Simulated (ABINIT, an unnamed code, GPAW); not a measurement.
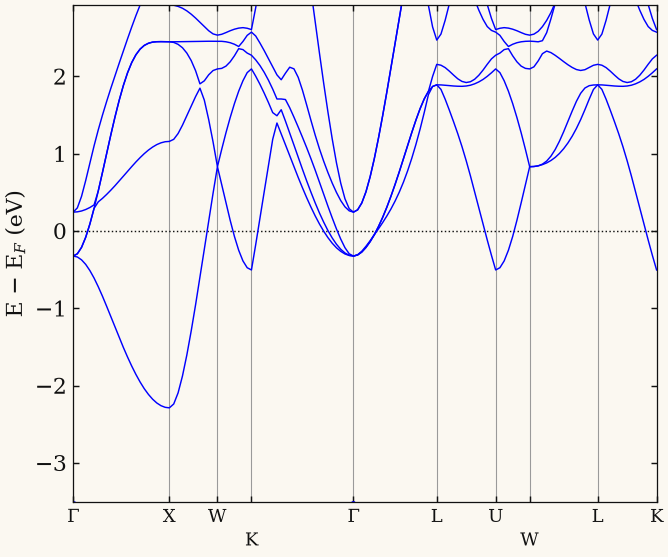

Band structure. Energies are counted from the Fermi level. The path runs straight from each named point to the next.

Which of these calculations gave it?
A. rocksalt ScS, space group Fm-3m (No. 225), 2 atoms in the primitive cell (cubic a = 5.166 Å); r2SCAN
B. CoO, space group I4/mmm (No. 139), 2 atoms in the primitive cell (a = 3.016 Å, c = 4.214 Å (tetragonal axes)); PBEsol
C. I, space group Cmce (No. 64), 4 atoms in the primitive cell (a = 4.35 Å, b = 4.35 Å, c = 9.79 Å, α = 90.00°, β = 90.00°, γ = 66.76°); LDA

Answer. A. A metal: 3 bands cross the Fermi level along this path. Bands cross the Fermi level on Γ–X, X–W, W–K, K–Γ, Γ–L, L–U, U–W and L–K, and not on W–L. At X the nearest levels lie 2.29 eV below and 1.16 eV above the Fermi level. A face-centred cubic lattice: the path Γ–X–W–K–Γ–L–U–W–L–K runs through the special points of its Brillouin zone.

ABINIT 10.8.3 (patched build); r2SCAN, SG15 NC PBE v1.2, no spin polarisation, no spin-orbit coupling, 9×9×9 k mesh, 980 eV cutoff, Fermi-Dirac smearing of 0.05 eV.

The potentials were made for another functional. An odd number of electrons without spin polarisation forces a metal.

Hardware: 3 runs behind this (inputs of 2 to 4 atoms), on 1 to 4 threads or MPI ranks of various AMD EPYC, Arm Neoverse and Intel Xeon processors. One program was a development build of the unnamed code.
